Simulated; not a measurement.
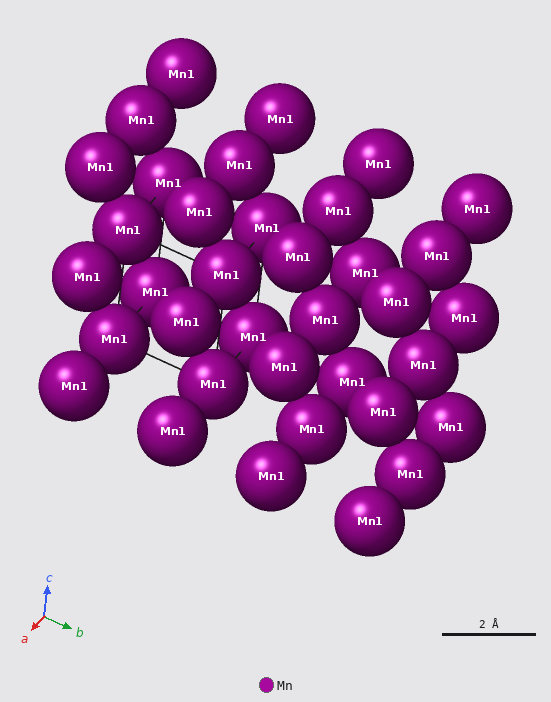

The input geometry of run 1 (spheres-only view of the cell of the calculation, repeated 2 × 3 × 2, seen at an oblique angle; atoms are numbered from 1 in the order of the input).

**From Mn to Cu**

System: Mn (I4/mmm, 1 atom in the cell).
Method of run 1: DFT PBE, scalar-relativistic, plane waves, PAW, spin-polarised.
System of run 2: Cu (1 atom in the cell).

On run 1: The structure was made by swapping elements on the sites of another compound; it need not be a known phase. On run 2: The structure derives from a Materials Project entry. Text and figures count atoms from 1; the logs count them from 0 in places.

**Input file, run 1**
```yaml
crystal:
  lattice:
    - [-1.4000731194, 1.4000731194, 1.3818752227]
    - [1.4000731194, -1.4000731194, 1.3818752227]
    - [1.4000731194, 1.4000731194, -1.3818752227]
  atoms:
    - { symbol: Mn, position: [0.0, 0.0, 0.0], spin: 0.56 }
basis:
  ecutwfc: 420
kpoints:
  mp_grid: { grid: [20, 20, 20] }
hamiltonian:
  xc: pbe
scf:
  occupations: { method: gaussian, width: 0.1 }
output:
  forces: true
  stress: true
  eigenvalues: true
  populations: true
magnetization:
  spin_polarized: true
relax:
  adjacent_minimum: "off"
  f_tol: 0.01
  max_steps: 60
  cell: { stress_tol: 0.1 }
```

Launched with:
```bash
dft run input.yaml --threads 1 --pin off --max-ram 2560MiB --backend cpu --events-out ev --progress --plain --runs-dir out
```

Hardware: 1 thread of Intel Xeon (Sapphire Rapids), 64 GiB of memory available, shared host.

**Output, shortened to warnings, some set-up lines, iterations and results (run 1)**
```
Basis set: ecut = 420 eV, 201 PW (Γ), exchange–correlation on 36×36×36 points (8 copies of the dense FFT grid, shifted against one another)
Symmetry: 16 space group operations
k-points: 641 of 8000
Initial density: superposition of atomic densities (chi_scale 0.1, normalization cell)
[...]
SCF iter   1: F=—  HF=-3899.390647 eV  |F-HF|=—  |Δ(HF+E_count)|=         —  Δρ=1.04e-1 (↑1.04e-1 ↓9.96e-2)  dr2=3.10e0  dr2_m=3.74e-3  M=0.466 μB ∫|m|=0.467 μB  β_m=0.30  …
SCF iter   2: F=—  HF=-3897.855036 eV  |F-HF|=—  |Δ(HF+E_count)|=    1.54e0  Δρ=2.15e-2 (↑2.15e-2 ↓2.05e-2)  dr2=3.43e-2  dr2_m=5.15e-3  M=0.516 μB ∫|m|=0.521 μB  β_m=0.29  …
SCF iter   3: F=—  HF=-3898.160719 eV  |F-HF|=—  |Δ(HF+E_count)|=         —  Δρ=2.57e-2 (↑2.57e-2 ↓1.75e-2)  dr2=1.89e-2  dr2_m=2.91e-2  M=0.616 μB ∫|m|=0.623 μB  β_m=0.29  …
SCF iter   4: F=—  HF=-3898.371937 eV  |F-HF|=—  |Δ(HF+E_count)|=   2.11e-1  Δρ=2.29e-2 (↑2.29e-2 ↓1.49e-2)  dr2=1.09e-2  dr2_m=2.82e-2  M=0.652 μB ∫|m|=0.661 μB  β_m=0.57  …
SCF iter   5: F=—  HF=-3898.682517 eV  |F-HF|=—  |Δ(HF+E_count)|=   3.11e-1  Δρ=1.45e-2 (↑1.45e-2 ↓9.45e-3)  dr2=2.94e-3  dr2_m=1.41e-2  M=0.777 μB ∫|m|=0.792 μB  β_m=0.55  …
[... 45 lines ...]
SCF iter   4: F=—  HF=-3898.696185 eV  |F-HF|=—  |Δ(HF+E_count)|=   1.82e-9  Δρ=2.92e-6 (↑2.92e-6 ↓1.62e-6)  dr2=1.46e-10  dr2_m=4.39e-10  M=0.855 μB ∫|m|=0.876 μB  β_m=0.76  …
SCF iter   5: F=—  HF=-3898.696185 eV  |F-HF|=—  |Δ(HF+E_count)|=  3.89e-10  Δρ=1.02e-6 (↑1.02e-6 ↓3.26e-7)  dr2=2.79e-11  dr2_m=4.00e-11  M=0.855 μB ∫|m|=0.876 μB  β_m=0.78  …
SCF iter   6: F=-3898.696185 eV  HF=-3898.696185 eV  |F-HF|=4.55e-13  |Δ(HF+E_count)|=  2.77e-11  Δρ=1.29e-7 (↑1.29e-7 ↓3.38e-8)  dr2=4.46e-13  dr2_m=4.94e-13  M=0.855 μB …
SCF 6 converged in 6 iterations: F = -3898.696185 eV  dr2 = 4.46e-13
relax step   6: F+E_penalty+E_count = -3898.69618532 eV  Δ(F+E_penalty+E_count) = -3.565e-5 eV  max|allowed force component| = 0.000e0 eV/Å  Δτ_max = 0.0000 Å  P = +0.003 GPa …
basis re-selected at this cell: Δ(F+E_penalty+E_count) = -3.565e-5 eV, ΔP = +0.001 GPa vs the last step (what re-selecting the basis moved, of the pressure what is left beyond the Pulay correction that the steps carried, after the strain that the cell walked since its last selection, with what the …
SCF converged after 6 iterations
Magnetization: 0.8550 μB (7.9275 up, 7.0725 down)
Absolute magnetization: 0.8762 μB (∫|ρ↑−ρ↓|, with the PAW one-centre terms)
Spin contamination: 0.0063 ħ² per cell (⟨S²⟩ above its minimum at these occupations)
Per-site moments (μB) at R_I (Å): [(0.8507105355412864, 0.9990660067992169)]
Free energy (F): -3898.696185 eV
Harris-Foulkes:  -3898.696185 eV  (|F-HF|=4.55e-13)
Internal energy: -3898.685613 eV  (E = F + TS)
E sigma→0 (E₀):  -3898.690899 eV
Entropy (-TS):   -0.010573 eV (-10.573 meV/atom)
Fermi energy:    20.186081 eV
--- Per-component energies (eV) ---
  E_band       = -162.781597
  E_kinetic    = 307.701502
  E_local      = -1580.311593  (includes V_loc(G=0)·N_el)
  E_nonlocal   = 237.107743
  E_hartree    = 656.960618
  E_xc         = -115.561021
  E_vxc        = -148.081356  (∫ρ·V_xc dr)
  E_paw        = -1296.561941  (= ΣΔE_a)
  E_vpaw       = -293.119104  (= ΣTr[D̂ρ^β])
  E_aug_tail   = -0.000008  (compensation charges beyond the density's cutoff)
  E_ewald      = -2108.020913
  E_smearing   = -0.010573  (= −TS)
  E_closure    = 0.000000  (closes the sum)
  Σ components = -3898.696185   (vs F -3898.696185, Δ=0.00e0)
--- Forces (eV/Å), atoms counted from 1 ---
  atom   1  Mn     0.00000000    -0.00000000     0.00000000
  max |Σ_I F_I| component: 8.01e-32 eV/Å
--- Stress (GPa, compression-positive) ---
       -0.009632       0.000000      -0.000000
        0.000000      -0.009632       0.000000
        0.000000      -0.000000       0.026965
  P = ⅓ Tr σ = 0.0026 GPa (0.026 kbar)
--- Relaxed structure (5 steps of the walk, 5 accepted, 1 SCFs on fresh bases) ---
  F+E_penalty+E_count = -3898.69618532 eV   max|allowed force component| = 0.000e0 eV/Å   (the final SCF, on the basis selected at the relaxed cell)
  cell:  # Å, volume = 10.9367 Å³
    - [-1.3991507914962744, 1.3991507914962744, 1.3966862633951458]
    - [1.3991507914962744, -1.3991507914962744, 1.3966862633951458]
    - [1.3991507914962744, 1.3991507914962744, -1.3966862633951458]
  atoms:
[...]
```

The input of run 2 differs as follows (lines with − go, lines with + come):
```diff
-    - [-1.4000731194, 1.4000731194, 1.3818752227]
-    - [1.4000731194, -1.4000731194, 1.3818752227]
-    - [1.4000731194, 1.4000731194, -1.3818752227]
+    - [-1.44279332, 1.44279332, 1.37608145]
+    - [1.44279332, -1.44279332, 1.37608145]
+    - [1.44279332, 1.44279332, -1.37608145]
-    - { symbol: Mn, position: [0.0, 0.0, 0.0], spin: 0.56 }
+    - { symbol: Cu, position: [0.0, 0.0, 0.0] }
-  populations: true
-magnetization:
-  spin_polarized: true
+  write_density: true
+  write_potential: true
+  elf: true
+  volumetric_format: npy
-  f_tol: 0.01
-  max_steps: 60
-  cell: { stress_tol: 0.1 }
+  f_tol: 0.005
+  max_steps: 80
+  cell: { stress_tol: 0.05 }
```

What does this change do to the results?

The total energies belong to different systems, so their difference says nothing on which is more stable or more accurate. The volume per atom goes from 10.94 to 12.01 Å³. The SCF takes 48 iterations over all geometry steps against 43. On the same kind of shared host run 2 took about 0.61 times as long. The two runs start from different initial densities, which also moves the count.

**Output, shortened to warnings, some set-up lines, iterations and results (run 2)**
```
Basis set: ecut = 420 eV, 225 PW (Γ), exchange–correlation on 36×36×36 points (8 copies of the dense FFT grid, shifted against one another)
Symmetry: 16 space group operations
k-points: 641 of 8000
Initial density: superposition of atomic densities (neutral atoms: chi_scale 0, normalization atom), corrected by the library's trained network
[...]
SCF iter   1: F=—  HF=-6625.125161 eV  |F-HF|=—  |Δ(HF+E_count)|=         —  Δρ=9.49e-4  dr2=2.10e-5  ethr=1.77e-3  ⟨swp⟩=5.4  Hψ=44990  notcnv=0
SCF iter   2: F=—  HF=-6625.125300 eV  |F-HF|=—  |Δ(HF+E_count)|=   1.40e-4  Δρ=4.29e-4  dr2=3.90e-6  ethr=1.10e-7  ⟨swp⟩=3.0  Hψ=22456  notcnv=0
SCF iter   3: F=—  HF=-6625.125314 eV  |F-HF|=—  |Δ(HF+E_count)|=   1.32e-5  Δρ=2.29e-4  dr2=1.16e-6  ethr=2.05e-8  ⟨swp⟩=2.0  Hψ=12222  notcnv=0
SCF iter   4: F=-6625.125318 eV  HF=-6625.125318 eV  |F-HF|=4.51e-9  |Δ(HF+E_count)|=   4.12e-6  Δρ=2.49e-5  dr2=3.33e-8  ethr=6.11e-9  ⟨swp⟩=2.0  Hψ=11926  notcnv=0
SCF iter   5: F=-6625.125318 eV  HF=-6625.125318 eV  |F-HF|=5.01e-10  |Δ(HF+E_count)|=   1.31e-8  Δρ=2.93e-6  dr2=3.69e-10  ethr=1.75e-10  ⟨swp⟩=2.2  Hψ=12091  notcnv=0
[... 54 lines ...]
SCF iter   4: F=—  HF=-6625.137513 eV  |F-HF|=—  |Δ(HF+E_count)|=   4.05e-7  Δρ=4.81e-6  dr2=1.82e-10  ethr=3.57e-10  ⟨swp⟩=2.1  Hψ=12430  notcnv=0
SCF iter   5: F=-6625.137513 eV  HF=-6625.137513 eV  |F-HF|=9.09e-12  |Δ(HF+E_count)|=   6.72e-9  Δρ=3.81e-7  dr2=7.88e-12  ethr=1.00e-12  ⟨swp⟩=2.0  Hψ=14091  notcnv=0
SCF iter   6: F=-6625.137513 eV  HF=-6625.137513 eV  |F-HF|=9.09e-13  |Δ(HF+E_count)|=  1.46e-11  Δρ=4.89e-8  dr2=6.90e-14  ethr=1.00e-12  ⟨swp⟩=3.5  Hψ=33732  notcnv=0
SCF 8 converged in 6 iterations: F = -6625.137513 eV  dr2 = 6.90e-14
relax step   8: F+E_penalty+E_count = -6625.13751344 eV  Δ(F+E_penalty+E_count) = -3.880e-4 eV  max|allowed force component| = 0.000e0 eV/Å  Δτ_max = 0.0000 Å  P = -0.042 GPa …
basis re-selected at this cell: Δ(F+E_penalty+E_count) = -3.880e-4 eV, ΔP = -0.044 GPa vs the last step (what re-selecting the basis moved, of the pressure what is left beyond the Pulay correction that the steps carried, after the strain that the cell walked since its last selection, with what the …
SCF converged after 6 iterations
Free energy (F): -6625.137513 eV
Harris-Foulkes:  -6625.137513 eV  (|F-HF|=9.09e-13)
Internal energy: -6625.135232 eV  (E = F + TS)
E sigma→0 (E₀):  -6625.136373 eV
Entropy (-TS):   -0.002282 eV (-2.282 meV/atom)
Fermi energy:    16.406736 eV
--- Per-component energies (eV) ---
  E_band       = -365.465676
  E_kinetic    = 299.753111
  E_local      = -4082.152286  (includes V_loc(G=0)·N_el)
  E_nonlocal   = 390.078102
  E_hartree    = 1797.263475
  E_xc         = -89.428898
  E_vxc        = -115.397395  (∫ρ·V_xc dr)
  E_paw        = -1663.112942  (= ΣΔE_a)
  E_vpaw       = -452.274454  (= ΣTr[D̂ρ^β])
  E_aug_tail   = 0.000314  (compensation charges beyond the density's cutoff)
  E_ewald      = -3277.536108
  E_smearing   = -0.002282  (= −TS)
  E_closure    = 0.000000  (closes the sum)
  Σ components = -6625.137513   (vs F -6625.137513, Δ=0.00e0)
--- Forces (eV/Å), atoms counted from 1 ---
  atom   1  Cu     0.00000000     0.00000000     0.00000000
  max |Σ_I F_I| component: 4.01e-32 eV/Å
--- Stress (GPa, compression-positive) ---
       -0.040876       0.000000       0.000000
        0.000000      -0.040876      -0.000000
        0.000000       0.000000      -0.043703
  P = ⅓ Tr σ = -0.0418 GPa (-0.418 kbar)
--- Relaxed structure (7 steps of the walk, 7 accepted, 1 SCFs on fresh bases) ---
  F+E_penalty+E_count = -6625.13751344 eV   max|allowed force component| = 0.000e0 eV/Å   (the final SCF, on the basis selected at the relaxed cell)
  cell:  # Å, volume = 12.0142 Å³
    - [-1.4755302430569568, 1.4755302430569568, 1.379556684465077]
    - [1.4755302430569568, -1.4755302430569568, 1.379556684465077]
    - [1.4755302430569568, 1.4755302430569568, -1.379556684465077]
  atoms:
    - { symbol: Cu, position: [0.0, 0.0, 0.0] }
```

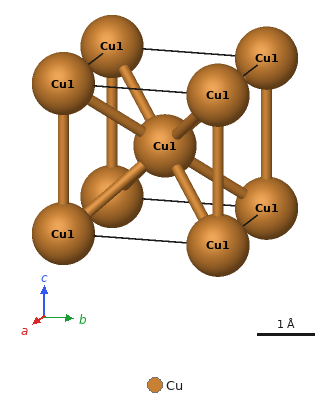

The input structure of run 2 (ball-and-stick view of the cell 2 times as large as that of the calculation, set on its symmetry axes, seen slightly off an axis; atoms are numbered from 1 in the order of the input).

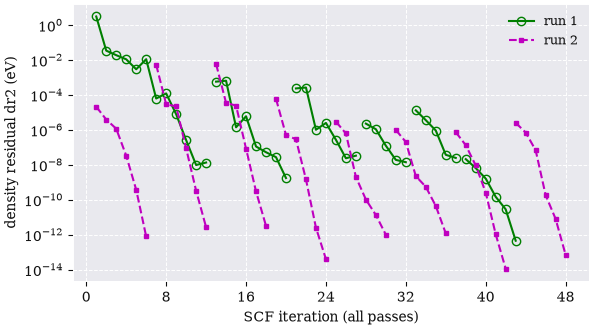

Convergence of the two runs: density residual dr2 against the SCF iteration. A break in a curve parts two SCF passes. Run 1 takes 43 iterations in all, and run 2 takes 48.

**The two runs side by side**

```csv
quantity,run 1,run 2
outcome,converged,converged
free energy per atom (eV),−3898.6962,−6625.1375
"energy per atom, smearing taken to zero (eV)",−3898.6909,−6625.1364
gap on the mesh (eV),0.00,0.00
net moment of the cell (μB),0.86,–
absolute moment of the cell (μB),0.88,–
pressure (GPa),0.00,−0.04
volume per atom (Å³),10.94,12.01
largest force (eV/Å),0.000,0.000
SCF iterations,43,48
irreducible k-points,641,641
wall time (shared host),59 s,36 s
```
